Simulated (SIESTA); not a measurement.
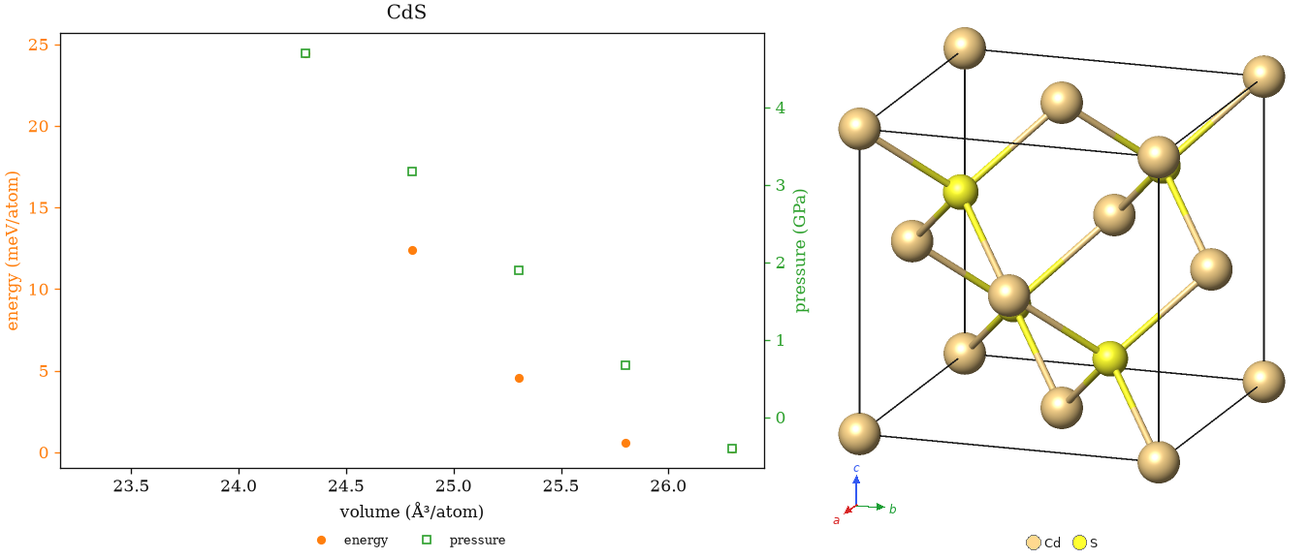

The picture above shows the energy and pressure against volume for CdS, space group F-43m (No. 216). The conventional cell is drawn beside the plot.

Cell as given: a = 4.125 Å, b = 4.125 Å, c = 4.125 Å, α = 60.00°, β = 60.00°, γ = 60.00°; 2 atoms.

Method: DFT in numerical atomic orbitals with pseudopotentials, no spin polarisation; energies at scaled volumes of the given cell, shape and fractions fixed, counted from the fit's minimum, third-order Birch-Murnaghan fit (SIESTA 5.4.2). Level: PBE.

- k mesh: 8×8×8
- occupations: Fermi–Dirac
- smearing width: 0.05 eV
- potentials: PseudoDojo 0.4 standard, converted to PSML, two zetas on semicore shells
- program settings: basis DZP, mesh cutoff 800 Ry

The points at volume 23.32 Å³/atom and 23.82 Å³/atom are left out of the plot. What values does the calculation give there?

| volume (Å³/atom) | energy (meV/atom) | pressure (GPa) |
| --- | --- | --- |
| 23.32 | 63.92 | 8.17 |
| 23.82 | 41.54 | 6.35 |

Caveats: mulliken charges mean little with such far-reaching orbitals.

The PBE equation of state behind this (2 atoms in its input) took 2.9 min on one thread of AMD EPYC 7R43 (Zen 3). The host was shared, so the time is rough.
